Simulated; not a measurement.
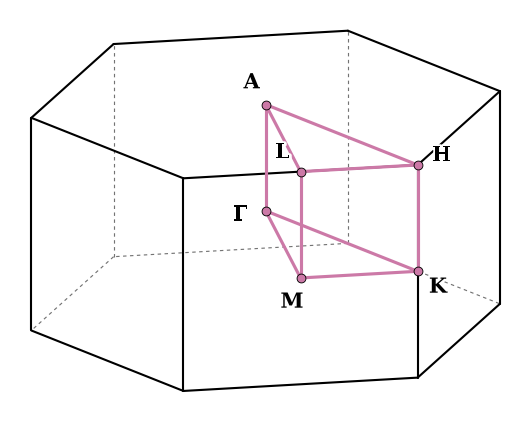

Crystal: Ru, a calculation's input that goes back to an entry of the Crystallography Open Database (an earlier step may have relaxed or displaced it). The figure shows the first Brillouin zone with its special points and a band path. The drawing is computed from the coordinates (standard cell, symmetry found to 0.002 Å).

Labels and path follow the convention of Hinuma et al. (2017), as computed by seekpath.

Which Bravais lattice has this zone?

A primitive hexagonal lattice (hP; extended symbol hP2). The zone is a hexagonal prism in its combinatorial type: 8 faces (6 with 4 edges, 2 with 6 edges), 18 edges, 12 vertices.

In which order does the conventional band path visit the special points?

Γ–M–K–Γ–A–L–H–A | L–M | H–K

The run behind this (2 atoms in its input) needed 34 s of wall time on one thread (processor not recorded). The program was a development build.
